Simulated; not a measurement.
SnSe$_{2}$: several calculations on one system

### Relaxation

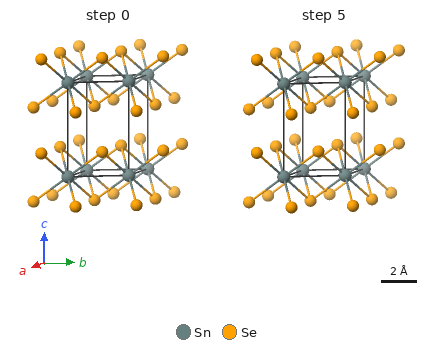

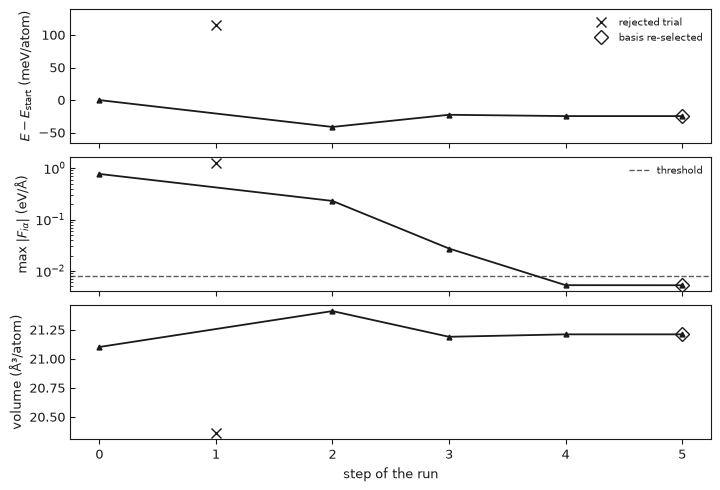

First and last geometry of a relaxation of solid SnSe2 (set up in P-3m1), with the history of the run. Style: ball-and-stick. Shown: the cell of the calculation, slightly off an axis.

Case: relaxed at 15 GPa.

Level of theory: DFT r2SCAN, scalar-relativistic, plane waves, PAW.

The input:
```yaml
crystal:
  lattice:
    - [3.6382709116, 0.0, 0.0]
    - [-1.8191354558, 3.1508350353, 0.0]
    - [0.0, 0.0, 5.5223029245]
  atoms:
    - { symbol: Sn, position: [0.0, 0.0, 0.0] }
    - { symbol: Se, position: [0.6666666667, 0.3333333333, 0.7235424926] }
    - { symbol: Se, position: [0.3333333333, 0.6666666667, 0.2764575074] }
basis:
  ecutwfc: 500
kpoints:
  mp_grid: { grid: [12, 12, 6] }
hamiltonian:
  xc: r2scan
scf:
  occupations: { method: gaussian, width: 0.02 }
output:
  forces: true
  stress: true
  eigenvalues: true
relax:
  adjacent_minimum: "off"
  f_tol: 0.008
  max_steps: 50
  cell: { stress_tol: 0.08, p_target: 15.0 }
```

Launched with:
```bash
dft run input.yaml --threads 1 --pin off --max-ram 2560MiB --backend cpu --events-out ev --progress --plain --runs-dir out
```

Question: What do the curves and the structures tell?

Answer: It converged. Over 3 accepted moves (5 points after the start) the energy falls by 24.6 meV per atom. With the target pressure of 15 GPa, the enthalpy E + pV changes by −14.4 meV per atom. Largest force component: 0.77 eV/Å at the start, 0.0053 eV/Å at the end. The pressure goes from 18.28 to 14.99 GPa. The line search rejected the trial step at point 1 of the run, counted from 0. The SCF was repeated once at an unchanged geometry on a basis and grid sized afresh for the cell, which shifted the energy by less than 0.05 meV per atom at most. The largest moves relative to the cell, 0.055 Å, are those of Se2 and Se3. Se3 goes along +c. Sn stays in place. The volume changes by +0.5 %, with a = b 3.638 → 3.670 Å (+0.9 %), c 5.522 → 5.454 Å (−1.2 %). Near-neighbour distances that change, for instance: Sn1–Se2 2.597 → 2.633 Å. The space group stays P-3m1 (No. 164). The run took 110 s on 1 thread of Arm Neoverse V2, with other jobs on the host, peak memory 0.61 GiB.

Limits of the set-up: without a dispersion correction the spacing of layers or molecules that only dispersion holds together is unreliable.

### Relaxation

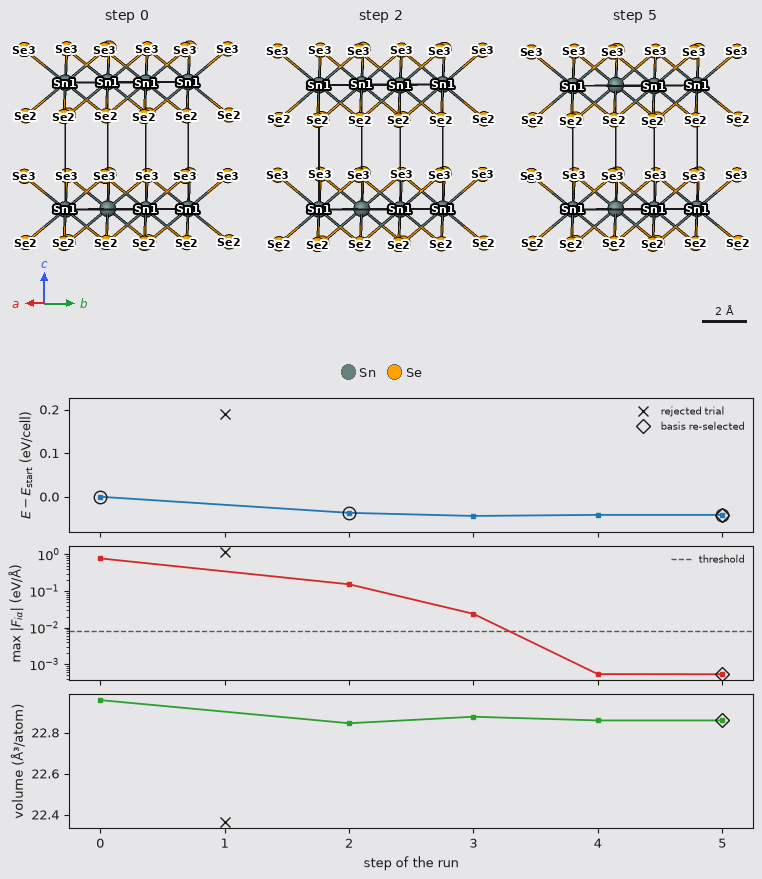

Frames of a relaxation of a crystal of SnSe2 (set up in P-3m1), marked on the history of the run. Style: ball-and-stick. Shown: the cell of the calculation, from a free direction.

Case: relaxed at 8 GPa.

These are results of DFT r2SCAN, scalar-relativistic, plane waves, PAW, not measurements. Set-up: plane-wave cutoff 500 eV; k-point mesh 12 × 12 × 6; occupations gaussian; smearing width 0.02 eV; target pressure 8 GPa; no spin polarisation; cell and atoms relaxed; force threshold 0.008 eV/Å; at most 50 steps.

> What happens along the run?

The largest moves relative to the cell, 0.076 Å, are those of Se2 and Se3. Se2 goes along −c. Sn stays in place. The drawn cell changes as follows: a = b 3.696 → 3.737 Å (+1.1 %), c 5.821 → 5.672 Å (−2.6 %); the volume changes by −0.4 %. Near-neighbour distances that change, for instance: Sn1–Se2 2.627 → 2.667 Å. The space group stays P-3m1 (No. 164). After 3 accepted moves (5 points after the start) the energy has fallen by 41.5 meV per cell of the calculation. With the target pressure of 8 GPa, the enthalpy E + pV changes by −56.4 meV per cell of the calculation. The largest force component goes from 0.78 to 0.00054 eV/Å. Pressure: 10.97 GPa at the start and 8.06 GPa at the end. The line search rejected the trial step at point 1 of the run, counted from 0. At 1 point the geometry stayed and the basis and grid were re-selected for the new cell (energy shift of less than 0.05 meV per cell of the calculation at most each time). Energy changes below include the shifts from bases selected anew. From step 0 to 2: Se atoms move most (0.09 Å), volume −0.5 %, energy −36.9 meV per cell of the calculation. From step 2 to 5: energy −4.7 meV per cell of the calculation.

Limits of the set-up: without a dispersion correction the spacing of layers or molecules that only dispersion holds together is unreliable.

### A change

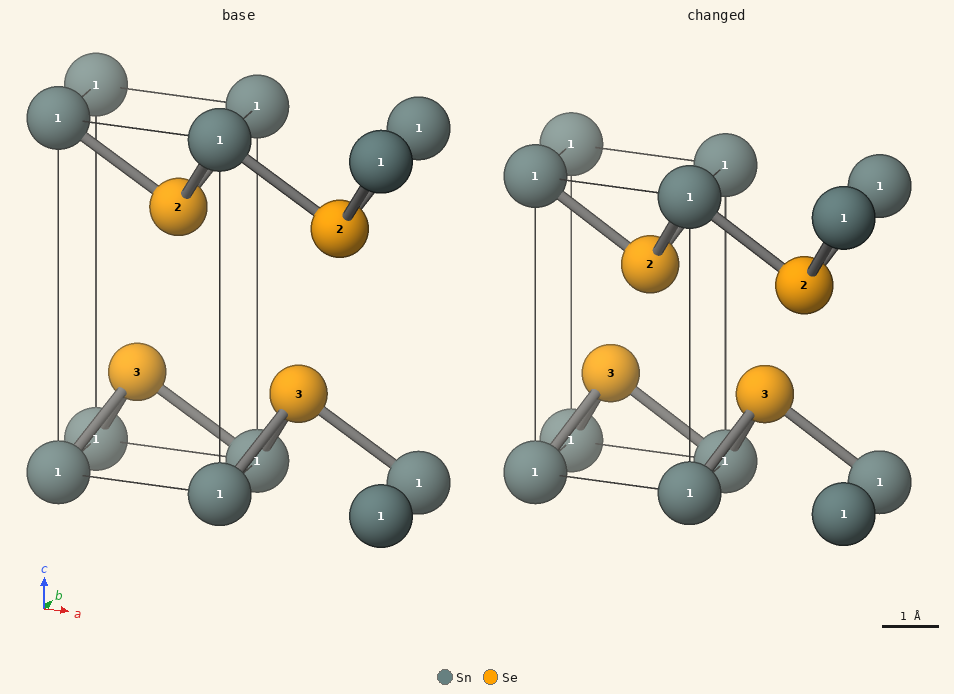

Left: crystalline SnSe2 (set up in P-3m1). Right: the same structure after one change, at the same scale. Style: ball-and-stick. Shown: the cell of the calculation, repeated 2 × 1 × 1 with one cell outlined, slightly off an axis.

Method: DFT r2SCAN, scalar-relativistic, plane waves, PAW. Settings: plane-wave cutoff 500 eV; occupations gaussian; smearing width 0.02 eV; no spin polarisation. The k-mesh is chosen for each cell (12×12×4, 12×12×6).

The crystal is put under a hydrostatic pressure of 15 GPa. Cell and atoms are relaxed at that pressure.

How do the computed properties respond?

Energy change: +204 meV per atom. (The two runs use different k-meshes.) Pressure: 0.0 GPa before, 15.0 GPa after. The volume changes by −23.7 %, with a = b 3.841 → 3.670 Å (−4.4 %), c 6.525 → 5.454 Å (−16.4 %). The largest moves relative to the cell, 0.25 Å, are those of Se2 and Se3. Se3 goes along +c. Sn stays in place. Near-neighbour distances before and after: Se–Sn 2.719 → 2.633 Å. The space group stays P-3m1 (No. 164).

Limits of the set-up: without a dispersion correction the spacing of layers or molecules that only dispersion holds together is unreliable.
